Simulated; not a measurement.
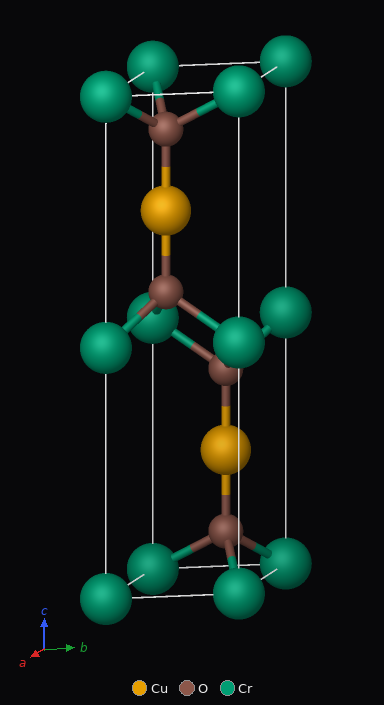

Shown here is a ball-and-stick view of the crystal, taken slightly off an axis. The frame is the conventional unit cell; atoms at its boundary are shown with their periodic copies. Cell: a = 3.01 Å, b = 3.01 Å, c = 11.55 Å, α = 90.00°, β = 90.00°, γ = 120.00°.

The model is a structure as deposited in the Crystallography Open Database, scaled to 104.0 % of the listed volume; its atoms and cell weren't optimised. The program was used for an electronic-structure calculation on it.

> Characterise what is shown.

The structure is one of CrCuO2. It is primitive hexagonal, space group P6_3/mmc (No. 194). It adopts the structure known as delafossite (2H) type. It has 8 atoms to the cell (2 Cr, 2 Cu, 4 O). Cu is coordinated by two O in a linear arrangement at about 1.9 Å. Each O is bonded to three Cr and one Cu in a distorted tetrahedral arrangement (about 2.0 Å to Cr, 1.9 Å to Cu). Each Cr has six O in a distorted octahedral arrangement at about 2.0 Å. Not all metal-metal contacts are counted. The bonds build a three-dimensional framework.

Calculation details: DFT, PAW plane waves, PBE+U; an energy cutoff of 420 eV, Brillouin-zone sampling on a 9×9×2 mesh, Fermi-Dirac smearing of 0.031 eV, U_eff = 2.32 eV on Cr d, U_eff = 4.46 eV on Cu d, collinear spins.

> Which atoms carry magnetic moments in this run, and how do they order?

The state reached is antiferromagnetic. Sizes: Cr 2.5 μB; net moment 0.0 μB in the run's cell of 8 atoms.

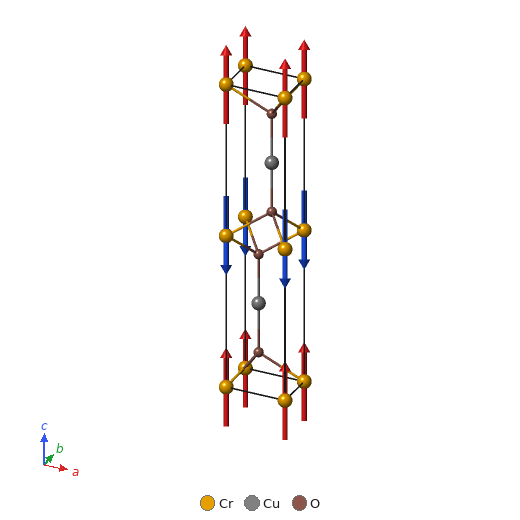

Site moments above 0.25 μB as arrows, small induced ones on non-metal atoms left out (red along the largest or up, blue against, purple across). The run's cell of 8 atoms is drawn.

> How large a gap does the method give, if there is one?

A semiconductor at this level, with a gap of 2.20 eV on the k-mesh.

> What does a Bader analysis give?

Cr +1.79 e; Cu +0.54 e; O -1.16 e.

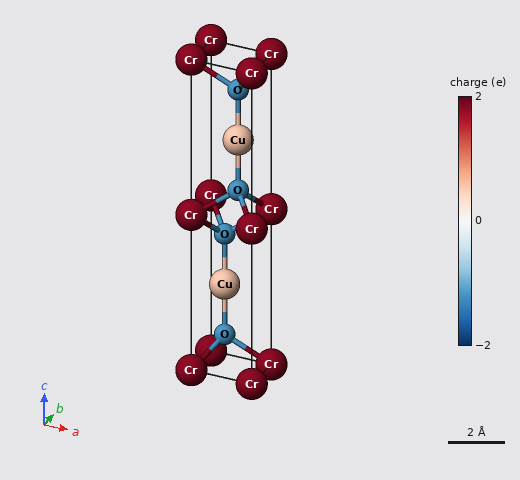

The atoms coloured by those charges. The run's cell of 8 atoms is drawn.

> Are forces and stress small enough to call this relaxed?

No. The largest force is 0.36 eV/Å, on O. The pressure is 0.2 GPa, so the cell would expand.

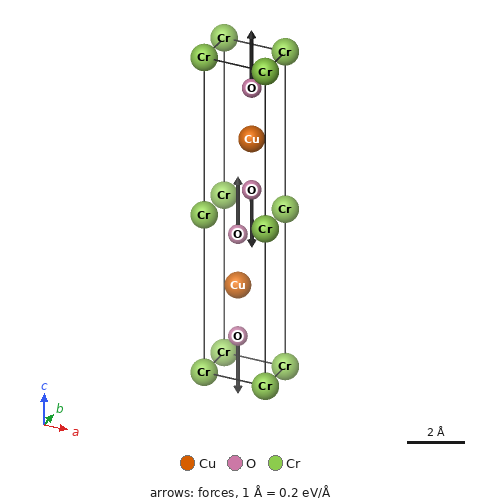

The forces as arrows. The run's cell of 8 atoms is drawn.

The run behind this (8 atoms in its input) took 3.7 min of wall time on one thread (processor not recorded). The program was a development build.
